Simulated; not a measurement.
# What a change does: single-point calculation on Al

System: Al (4 atoms in the cell).
Method of the first run: DFT PBE+D3(BJ), scalar-relativistic, plane waves, PAW, PAW set soft_1, no spin polarisation.

The structure derives from a Materials Project entry. Text and figures count atoms from 1; the logs count them from 0 in places.

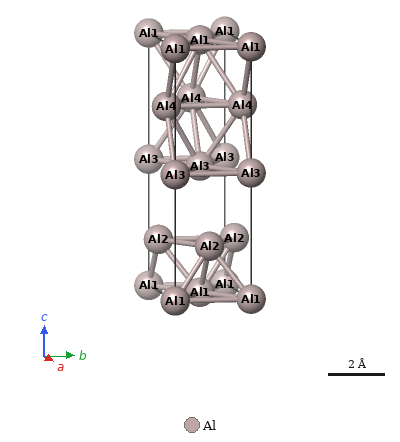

Fig. 1: The input geometry (ball-and-stick view of the cell 2 times as large as that of the calculation, set on its symmetry axes, seen slightly off an axis; atoms are numbered from 1 in the order of the input). Near neighbours in the crystal (not all of them lie inside the picture): Al has 12 Al at 2.45 to 2.82 Å; Al has 9 Al at 2.45 to 2.82 Å.

### Input, the first run
```yaml
crystal:
  lattice:
    - [2.814422265, 0.0, 0.0]
    - [-1.4072111325, 2.4373611785, 0.0]
    - [0.0, 0.0, 9.241047071]
  atoms:
    - { symbol: Al, position: [0.0, 0.0, 0.0] }
    - { symbol: Al, position: [0.3620529177, 0.7241058354, 0.2045506048] }
    - { symbol: Al, position: [0.0, 0.0, 0.5] }
    - { symbol: Al, position: [0.6666666667, 0.3333333333, 0.75] }
basis:
  ecutwfc: 420
kpoints:
  mp_grid: { grid: [18, 18, 4] }
hamiltonian:
  xc: pbe
  pseudopotentials: { kind: paw, paw: { folder: soft_1 } }
  dispersion: d3bj
scf:
  occupations: { method: gaussian, width: 0.15 }
output:
  forces: true
  stress: true
  eigenvalues: true
```

Command:
```bash
dft run input.yaml --threads 4 --pin off --max-ram 8192MiB --backend cpu --events-out ev --progress --plain --runs-dir out
```

Hardware: 4 threads of Arm Neoverse N1, 98 GiB of memory available, shared host.

### Output, shortened to warnings, some set-up lines, iterations and results (the first run)
```
Basis set: ecut = 420 eV, 1243 PW (Γ), exchange–correlation on 40×40×128 points (8 copies of the dense FFT grid, shifted against one another)
Symmetry: 2 space group operations
k-points: 353 of 1296 (time reversal used)
Initial density: superposition of atomic densities (chi_scale 0.1, normalization cell)
[...]
SCF iter   1: F=—  HF=-2151.172441 eV  |F-HF|=—  |Δ(HF+E_count)|=         —  Δρ=2.92e-2  dr2=2.00e0  ethr=3.10e-3  ⟨swp⟩=6.2  Hψ=27736  notcnv=0
SCF iter   2: F=—  HF=-2150.973226 eV  |F-HF|=—  |Δ(HF+E_count)|=   1.99e-1  Δρ=1.93e-2  dr2=1.08e0  ethr=3.10e-3  ⟨swp⟩=1.6  Hψ=6731  notcnv=0  defer=44
SCF iter   3: F=—  HF=-2150.853421 eV  |F-HF|=—  |Δ(HF+E_count)|=   1.20e-1  Δρ=8.72e-3  dr2=8.21e-1  ethr=3.10e-3  ⟨swp⟩=2.7  Hψ=6823  notcnv=0  defer=61
SCF iter   4: F=—  HF=-2150.773975 eV  |F-HF|=—  |Δ(HF+E_count)|=   7.94e-2  Δρ=1.73e-3  dr2=2.15e-2  ethr=3.10e-3  ⟨swp⟩=1.3  Hψ=6237  notcnv=0  defer=91
SCF iter   5: F=—  HF=-2150.773785 eV  |F-HF|=—  |Δ(HF+E_count)|=   1.89e-4  Δρ=1.31e-3  dr2=1.79e-2  ethr=1.79e-4  ⟨swp⟩=1.6  Hψ=4119  notcnv=0  defer=92
SCF iter   6: F=—  HF=-2150.772098 eV  |F-HF|=—  |Δ(HF+E_count)|=   1.69e-3  Δρ=2.95e-4  dr2=5.43e-5  ethr=1.49e-4  ⟨swp⟩=1.3  Hψ=3821  notcnv=0  defer=92
SCF iter   7: F=—  HF=-2150.772114 eV  |F-HF|=—  |Δ(HF+E_count)|=   1.61e-5  Δρ=9.66e-5  dr2=3.22e-6  ethr=4.52e-7  ⟨swp⟩=2.2  Hψ=5226  notcnv=0  defer=92
SCF iter   8: F=—  HF=-2150.772116 eV  |F-HF|=—  |Δ(HF+E_count)|=   2.16e-6  Δρ=2.35e-5  dr2=3.10e-7  ethr=2.69e-8  ⟨swp⟩=2.3  Hψ=5451  notcnv=0  defer=92
SCF iter   9: F=-2150.772116 eV  HF=-2150.772116 eV  |F-HF|=4.63e-8  |Δ(HF+E_count)|=   6.58e-8  Δρ=4.84e-6  dr2=5.05e-8  ethr=8.33e-10  ⟨swp⟩=6.2  Hψ=17672  notcnv=0
SCF 1 converged in 9 iterations: F = -2150.772116 eV  dr2 = 5.05e-8
SCF converged after 9 iterations
Free energy (F): -2150.772116 eV
Harris-Foulkes:  -2150.772116 eV  (|F-HF|=4.63e-8)
Internal energy: -2150.756948 eV  (E = F + TS)
E sigma→0 (E₀):  -2150.764532 eV
Entropy (-TS):   -0.015169 eV (-3.792 meV/atom)
Fermi energy:    8.301449 eV
--- Per-component energies (eV) ---
  E_band       = 45.000814
  E_kinetic    = 93.859875
  E_local      = 32.350379  (includes V_loc(G=0)·N_el)
  E_nonlocal   = 41.328255
  E_hartree    = 5.337980
  E_xc         = -152.336297
  E_vxc        = -118.697729  (∫ρ·V_xc dr)
  E_paw        = -1878.246018  (= ΣΔE_a)
  E_vpaw       = -14.515018  (= ΣTr[D̂ρ^β])
  E_aug_tail   = -0.000011  (compensation charges beyond the density's cutoff)
  E_ewald      = -291.645681
  E_disp       = -1.405430  (pairwise vdW)
  E_smearing   = -0.015169  (= −TS)
  E_closure    = 0.000000  (closes the sum)
  Σ components = -2150.772116   (vs F -2150.772116, Δ=0.00e0)
--- Forces (eV/Å), atoms counted from 1 ---
  atom   1  Al     0.00000000     0.28487303    -2.35971849
  atom   2  Al     0.00000000    -0.31273893     2.95056932
  atom   3  Al     0.00000000     0.01164511    -0.62109333
  atom   4  Al     0.00000000     0.01622040     0.03022259
  max |Σ_I F_I| component: 1.99e-5 eV/Å
--- Stress (GPa, compression-positive) ---
        3.545395      -0.000000      -0.000000
       -0.000000       2.058552      -1.350960
       -0.000000      -1.350960       7.586737
  P = ⅓ Tr σ = 4.3969 GPa (43.969 kbar)
```

The second run used a changed input.

### The two runs side by side

| quantity | the first run | the second run |
| --- | --- | --- |
| outcome | converged | converged |
| free energy per atom (eV) | −537.6930 | −537.6434 |
| energy per atom, smearing taken to zero (eV) | −537.6911 | −537.6416 |
| gap on the mesh (eV) | 0.00 | 0.00 |
| pressure (GPa) | 4.40 | 5.46 |
| largest force (eV/Å) | 2.967 | 3.489 |
| SCF iterations | 9 | 9 |
| irreducible k-points | 353 | 353 |
| plane waves at Γ | 1243 | 1243 |
| wall time (shared host) | 13 s | 12 s |

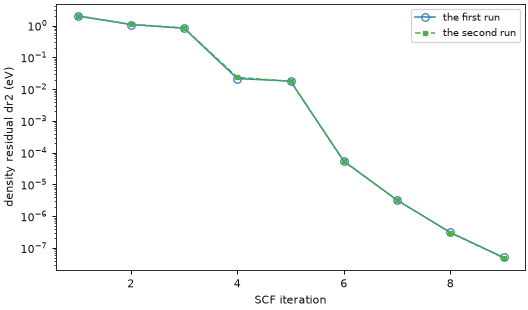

Fig. 2: Convergence of the two runs: density residual dr2 against the SCF iteration. The first run takes 9 iterations in all, and the second run takes 9.

What was changed in the input?

The change (lines with − go, lines with + come):
```diff
-    - { symbol: Al, position: [0.3620529177, 0.7241058354, 0.2045506048] }
+    - { symbol: Al, position: [0.4482116708, 0.8964233416, 0.2045506048] }
```

With the same functional and potentials, the second run lies 49.6 meV per atom higher. The pressure goes from 4.40 to 5.46 GPa. The largest force goes from 2.967 to 3.489 eV/Å. The number of SCF iterations is the same.

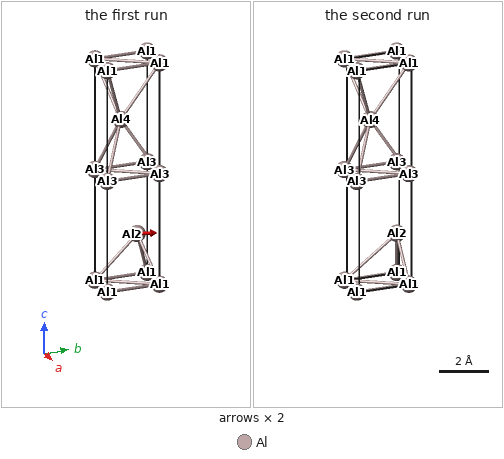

Fig. 3: The two input geometries at one scale (ball-and-stick view of the cell of the calculation, seen at an oblique angle). The red arrows on the first give the shifts of the atoms relative to the cell, magnified 2 times. The largest move is that of Al2, 0.42 Å. The cell stays as it was. Among the contacts that change: Al1–Al2 2.586 → 2.889 Å.

### Output, shortened to warnings, some set-up lines, iterations and results (the second run)
```
Basis set: ecut = 420 eV, 1243 PW (Γ), exchange–correlation on 40×40×128 points (8 copies of the dense FFT grid, shifted against one another)
Symmetry: 2 space group operations
k-points: 353 of 1296 (time reversal used)
Initial density: superposition of atomic densities (chi_scale 0.1, normalization cell)
[...]
SCF iter   1: F=—  HF=-2150.982719 eV  |F-HF|=—  |Δ(HF+E_count)|=         —  Δρ=2.97e-2  dr2=2.04e0  ethr=3.10e-3  ⟨swp⟩=6.3  Hψ=27866  notcnv=0
SCF iter   2: F=—  HF=-2150.776046 eV  |F-HF|=—  |Δ(HF+E_count)|=   2.07e-1  Δρ=1.95e-2  dr2=1.10e0  ethr=3.10e-3  ⟨swp⟩=1.6  Hψ=6826  notcnv=0  defer=53
SCF iter   3: F=—  HF=-2150.656831 eV  |F-HF|=—  |Δ(HF+E_count)|=   1.19e-1  Δρ=8.85e-3  dr2=8.47e-1  ethr=3.10e-3  ⟨swp⟩=2.6  Hψ=6828  notcnv=0  defer=67
SCF iter   4: F=—  HF=-2150.575670 eV  |F-HF|=—  |Δ(HF+E_count)|=   8.12e-2  Δρ=1.79e-3  dr2=2.35e-2  ethr=3.10e-3  ⟨swp⟩=1.3  Hψ=6224  notcnv=0  defer=89
SCF iter   5: F=—  HF=-2150.575319 eV  |F-HF|=—  |Δ(HF+E_count)|=   3.51e-4  Δρ=1.30e-3  dr2=1.76e-2  ethr=1.96e-4  ⟨swp⟩=1.7  Hψ=4120  notcnv=0  defer=92
SCF iter   6: F=—  HF=-2150.573674 eV  |F-HF|=—  |Δ(HF+E_count)|=   1.65e-3  Δρ=2.93e-4  dr2=5.32e-5  ethr=1.46e-4  ⟨swp⟩=1.3  Hψ=3777  notcnv=0  defer=92
SCF iter   7: F=—  HF=-2150.573691 eV  |F-HF|=—  |Δ(HF+E_count)|=   1.69e-5  Δρ=9.64e-5  dr2=3.24e-6  ethr=4.44e-7  ⟨swp⟩=2.3  Hψ=5277  notcnv=0  defer=94
SCF iter   8: F=—  HF=-2150.573693 eV  |F-HF|=—  |Δ(HF+E_count)|=   2.23e-6  Δρ=2.29e-5  dr2=3.03e-7  ethr=2.70e-8  ⟨swp⟩=2.2  Hψ=5413  notcnv=0  defer=94
SCF iter   9: F=-2150.573693 eV  HF=-2150.573693 eV  |F-HF|=4.56e-8  |Δ(HF+E_count)|=   5.98e-8  Δρ=4.90e-6  dr2=4.90e-8  ethr=8.33e-10  ⟨swp⟩=6.2  Hψ=17952  notcnv=0
SCF 1 converged in 9 iterations: F = -2150.573693 eV  dr2 = 4.90e-8
SCF converged after 9 iterations
Free energy (F): -2150.573693 eV
Harris-Foulkes:  -2150.573693 eV  (|F-HF|=4.56e-8)
Internal energy: -2150.559073 eV  (E = F + TS)
E sigma→0 (E₀):  -2150.566383 eV
Entropy (-TS):   -0.014620 eV (-3.655 meV/atom)
Fermi energy:    8.293826 eV
--- Per-component energies (eV) ---
  E_band       = 44.978766
  E_kinetic    = 93.975346
  E_local      = 31.999317  (includes V_loc(G=0)·N_el)
  E_nonlocal   = 41.596030
  E_hartree    = 5.366835
  E_xc         = -152.378272
  E_vxc        = -118.735566  (∫ρ·V_xc dr)
  E_paw        = -1878.324831  (= ΣΔE_a)
  E_vpaw       = -14.589151  (= ΣTr[D̂ρ^β])
  E_aug_tail   = -0.000011  (compensation charges beyond the density's cutoff)
  E_ewald      = -291.387990
  E_disp       = -1.405498  (pairwise vdW)
  E_smearing   = -0.014620  (= −TS)
  E_closure    = 0.000000  (closes the sum)
  Σ components = -2150.573693   (vs F -2150.573693, Δ=0.00e0)
--- Forces (eV/Å), atoms counted from 1 ---
  atom   1  Al     0.00000000     0.35441225    -2.90522961
  atom   2  Al     0.00000000    -0.43614187     3.46141071
  atom   3  Al     0.00000000     0.01323300    -0.58827457
  atom   4  Al     0.00000000     0.06849600     0.03206867
  max |Σ_I F_I| component: 2.48e-5 eV/Å
--- Stress (GPa, compression-positive) ---
        5.622298      -0.000000      -0.000000
       -0.000000       0.313967      -1.899994
       -0.000000      -1.899994      10.429485
  P = ⅓ Tr σ = 5.4553 GPa (54.553 kbar)
```
